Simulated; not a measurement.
# CdSe (F-43m): reference runs

Aim: a first look at CdSe with PBE, on the cell as given and on a disturbed one.

Everything below comes from runs of the program. Logs are shortened: lines on timing, memory, paths and dates and some standing lists are left out, and cuts for length are marked.

**1. The crystal as given**

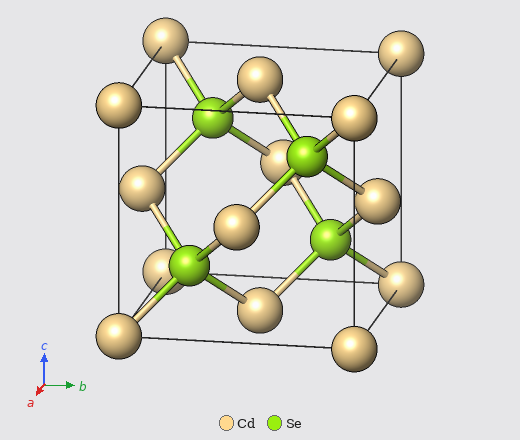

The structure, seen slightly off an axis (cadmium orange, selenium green).

Measurements of this composition are mostly on another form, of space group No. 186.

**2. Single point, PBE**

The input, input.yaml:

```yaml
crystal:
  lattice:
    - [0.0, 3.0702711986, 3.0702711986]
    - [3.0702711986, 0.0, 3.0702711986]
    - [3.0702711986, 3.0702711986, 0.0]
  atoms:
    - { symbol: Cd, position: [0.0, 0.0, 0.0] }
    - { symbol: Se, position: [0.25, 0.25, 0.25] }
hamiltonian:
  xc: pbe
  pseudopotentials: { kind: paw }
kpoints:
  mp_grid: { grid: [8, 8, 8] }
scf:
  occupations: { method: fermi_dirac, width: 0.05 }
output:
  forces: true
  stress: true
  eigenvalues: true
```

Potentials or basis: built-in PAW.

Command:

```sh
dft run input.yaml --threads 1 --pin off --max-ram 2560MiB --backend cpu --events-out ev --progress --plain --runs-dir out
```

Log:

```text
Warning: RAYON_NUM_THREADS=1 ignored (pool sized by the plan → 1); use --threads N
Engine: dft, x86_64-unknown-linux-gnu
Pseudopotentials: kind: paw
Pseudopotential: Cd, paw, valence charge 20, recommended cutoff 420 eV (normal), Cd.paw
Pseudopotential: Se, paw, valence charge 16, recommended cutoff 420 eV (normal), Se.paw
Functional definition: PBE
  parameter kappa = 0.804
  parameter beta = 0.06672455060314922
  exchange = pbe_x(kappa = kappa, mu = beta*pi^2/3)
  correlation = pbe_c(beta = beta)
Crystal: 2 atoms, lattice volume = 57.884 Å³
Basis set: ecut = 420 eV, 1139 PW (Γ), exchange–correlation on 60×60×60 points (8 copies of the dense FFT grid, shifted against one another)
Bands: 22, of which v1, the nominal top of the filled ones, is band 18 counted from 1 (17 counted from 0)
Symmetry: 24 space group operations
Space group: F-43m (ITA 216), of the structure as read, at distance tolerance 3.9e-5 Å
k-points: 29 of 512 (time reversal used)
Non-local potential: Cd, projectors of the file, l = 0: 3, l = 1: 2, l = 2: 2, l = 3: 1
Non-local potential: Se, projectors of the file, l = 0: 2, l = 1: 2, l = 2: 3, l = 3: 1
PAW form: soft (Blöchl's): semilocal exchange-correlation on the pseudo side does not see the compensation charge
PAW one-centre angular grid: Cd, 590 points (default); XC on 64 Gauss nodes
PAW one-centre angular grid: Se, 590 points (default); XC on 64 Gauss nodes
Initial density: superposition of atomic densities (neutral atoms: chi_scale 0, normalization atom), corrected by the library's trained network
Initial wavefunctions: pseudopotential atomic-orbital guess
Functional: x = pbe(κ = 0.804, μ = 0.2195149727645171), c = pbe(β = 0.06672455060314922)
SCF iter   1: F=—  HF=-13724.789459 eV  |F-HF|=—  |Δ(HF+E_count)|=         —  Δρ=1.04e-3  dr2=1.33e-3  ethr=1.77e-3  ⟨swp⟩=6.0  Hψ=2735  notcnv=0
preconditioner: auto → none  [insulator: Δε(μ)=0.536 eV  Ē_g=12.031 eV  σ=0.050 eV  W_gap=0.99  n_scr=14 (ndim 8)  ℏωp=20.7 eV  f_vac=0.215  D(μ)=0.00/eV (n_scr^D=0)  ε∞_Penn≈4.0]
SCF iter   2: F=—  HF=-13724.789913 eV  |F-HF|=—  |Δ(HF+E_count)|=   4.54e-4  Δρ=3.80e-4  dr2=6.90e-5  ethr=3.70e-6  ⟨swp⟩=2.0  Hψ=1131  notcnv=0
SCF iter   3: F=—  HF=-13724.789951 eV  |F-HF|=—  |Δ(HF+E_count)|=   3.83e-5  Δρ=1.59e-4  dr2=1.45e-5  ethr=1.92e-7  ⟨swp⟩=2.0  Hψ=1108  notcnv=0
SCF iter   4: F=—  HF=-13724.789975 eV  |F-HF|=—  |Δ(HF+E_count)|=   2.44e-5  Δρ=7.53e-5  dr2=3.84e-6  ethr=4.03e-8  ⟨swp⟩=2.0  Hψ=880  notcnv=0
SCF iter   5: F=—  HF=-13724.789984 eV  |F-HF|=—  |Δ(HF+E_count)|=   8.52e-6  Δρ=2.06e-5  dr2=2.46e-7  ethr=1.07e-8  ⟨swp⟩=2.0  Hψ=900  notcnv=0
SCF iter   6: F=-13724.789984 eV  HF=-13724.789984 eV  |F-HF|=1.64e-8  |Δ(HF+E_count)|=   6.30e-7  Δρ=3.83e-6  dr2=8.03e-9  ethr=2.78e-10  ⟨swp⟩=5.4  Hψ=2669  notcnv=0
SCF 1 converged in 6 iterations: F = -13724.789984 eV  dr2 = 8.03e-9
SCF converged after 6 iterations
Free energy (F): -13724.789984 eV
Harris-Foulkes:  -13724.789984 eV  (|F-HF|=1.64e-8)
Internal energy: -13724.789960 eV  (E = F + TS)
E sigma→0 (E₀):  -13724.789972 eV
Entropy (-TS):   -0.000025 eV (-0.012 meV/atom)
Fermi energy:    7.386248 eV
--- Per-component energies (eV) ---
  E_band       = -902.197178
  E_kinetic    = 623.367692
  E_local      = -6441.773261  (includes V_loc(G=0)·N_el)
  E_nonlocal   = -562.249237
  E_hartree    = 3059.745290
  E_xc         = -280.845097
  E_vxc        = -319.654824  (∫ρ·V_xc dr)
  E_paw        = -5994.748383  (= ΣΔE_a)
  E_vpaw       = -321.375753  (= ΣTr[D̂ρ^β])
  E_aug_tail   = -0.000610  (compensation charges beyond the density's cutoff)
  E_ewald      = -4128.286353
  E_smearing   = -0.000025  (= −TS)
  E_closure    = -0.000000  (closes the sum)
  Σ components = -13724.789984   (vs F -13724.789984, Δ=0.00e0)
--- Forces (eV/Å), atoms counted from 1 ---
  atom   1  Cd     0.00000000    -0.00000000     0.00000000
  atom   2  Se    -0.00000000     0.00000000     0.00000000
  max |Σ_I F_I| component: 8.79e-17 eV/Å
--- Stress (GPa, compression-positive) ---
        1.285536      -0.000000      -0.000000
       -0.000000       1.285536       0.000000
        0.000000       0.000000       1.285536
  P = ⅓ Tr σ = 1.2855 GPa (12.855 kbar)
--- Band table (eV; the first three rows and the last of 29) ---
  k-point 0: bands = ["-94.5017", "-55.5706", "-55.5706", "-55.5706", "-39.5253", "-39.5253", "-39.5253", "-39.5222", "-39.5222", "-5.3645", "-0.7644", "-0.7644", "-0.7644", "-0.4195", "-0.4195", "7.0709", "7.0709", "7.0709", "7.6213", "13.0125", "13.0125", "13.0125"]
  k-point 1: bands = ["-94.5017", "-55.5707", "-55.5706", "-55.5706", "-39.5253", "-39.5253", "-39.5253", "-39.5222", "-39.5222", "-5.3141", "-0.7486", "-0.7486", "-0.7180", "-0.4203", "-0.4203", "5.8848", "6.9529", "6.9529", "8.6158", "12.7899", "13.2072", "13.2072"]
  k-point 2: bands = ["-94.5017", "-55.5707", "-55.5706", "-55.5706", "-39.5253", "-39.5253", "-39.5253", "-39.5222", "-39.5222", "-5.1913", "-0.7139", "-0.7139", "-0.5628", "-0.4175", "-0.4175", "4.4828", "6.6914", "6.6914", "9.3170", "12.9837", "13.5150", "13.5150"]
  k-point 28: bands = ["-94.5017", "-55.5708", "-55.5708", "-55.5707", "-39.5254", "-39.5253", "-39.5252", "-39.5222", "-39.5222", "-4.9063", "-0.5906", "-0.5876", "-0.4508", "-0.4146", "0.0278", "3.2244", "4.9478", "4.9850", "11.9831", "12.2905", "13.4907", "14.6744"]
```

It took 3 s on 1 thread of AMD EPYC 7B13 (Zen 3), shared host; peak memory 0.4 GiB.

What came out:

```
Free energy            : -13724.7900 eV
Pressure               : 1.3 GPa
Band gap on the k mesh : 0.55 eV, direct
```

Levels at points of the mesh, in eV from the valence-band top:
| k point | band 16 | band 17 | band 18 | band 19 | band 20 | band 21 |
| --- | --- | --- | --- | --- | --- | --- |
| (0.00, 0.00, 0.00) | 0.00 | 0.00 | 0.00 | 0.55 | 5.94 | 5.94 |
| (0.00, 0.00, -0.50) | -4.22 | -0.71 | -0.71 | 2.36 | 6.45 | 6.45 |
| (0.00, -0.50, -0.50) | -3.95 | -1.75 | -1.75 | 3.20 | 3.74 | 8.96 |

**3. Single point, PBE (atoms moved at random, drawn with an rms of 0.05 Å)**

Changes to input.yaml since step 2:

```diff
@@ -6,4 +6,4 @@
   atoms:
-    - { symbol: Cd, position: [0.0, 0.0, 0.0] }
-    - { symbol: Se, position: [0.25, 0.25, 0.25] }
+    - { symbol: Cd, position: [-0.00774, 0.010439, 0.003535] }
+    - { symbol: Se, position: [0.266613, 0.25053, 0.236215] }
 hamiltonian:
```

Potentials or basis: built-in PAW.

Command:

```sh
dft run input.yaml --threads 1 --pin off --max-ram 2560MiB --backend cpu --events-out ev --progress --plain --runs-dir out
```

It took 15 s on 1 thread of AMD EPYC 7B13 (Zen 3), shared host; peak memory 0.63 GiB.

The run converged. Its results:

```yaml
Free_energy: -13724.7674 eV
Pressure: 1.5 GPa
Largest_force: 0.485 eV/Å
Band_gap_on_the_k_mesh: 0.52 eV, direct
```

Forces on the atoms (eV/Å):
```
Cd  -0.393  0.160  0.234
Se   0.393 -0.160 -0.234
```

Stress tensor (GPa, compression positive):
```
 1.39 -0.82 -0.53
-0.82  1.53  1.41
-0.53  1.41  1.49
```

Levels at points of the mesh, in eV from the valence-band top:
| k point | band 14 | band 15 | band 16 | band 17 | band 18 | band 19 | band 20 | band 21 | band 22 |
| --- | --- | --- | --- | --- | --- | --- | --- | --- | --- |
| (0.00, 0.00, 0.00) | -7.54 | -7.54 | -0.12 | -0.03 | 0.00 | 0.52 | 5.87 | 5.88 | 5.99 |
| (0.00, 0.00, -0.50) | -7.51 | -7.26 | -4.13 | -0.82 | -0.63 | 2.23 | 6.17 | 6.54 | 7.23 |
| (0.00, -0.50, 0.00) | -7.51 | -7.26 | -4.19 | -0.85 | -0.62 | 2.27 | 6.16 | 6.60 | 7.25 |
| (0.00, -0.50, -0.50) | -7.49 | -7.21 | -3.98 | -1.82 | -1.77 | 3.11 | 3.73 | 8.91 | 9.88 |
| (-0.50, 0.00, 0.00) | -7.52 | -7.29 | -4.43 | -0.84 | -0.73 | 2.45 | 6.37 | 6.59 | 7.34 |
| (-0.50, 0.00, -0.50) | -7.49 | -7.21 | -4.00 | -1.79 | -1.78 | 3.15 | 3.69 | 8.91 | 9.97 |
| (-0.50, -0.50, 0.00) | -7.49 | -7.21 | -3.99 | -1.80 | -1.78 | 3.14 | 3.70 | 8.91 | 9.94 |
| (-0.50, -0.50, -0.50) | -7.51 | -7.27 | -4.28 | -0.87 | -0.63 | 2.34 | 6.18 | 6.66 | 7.28 |
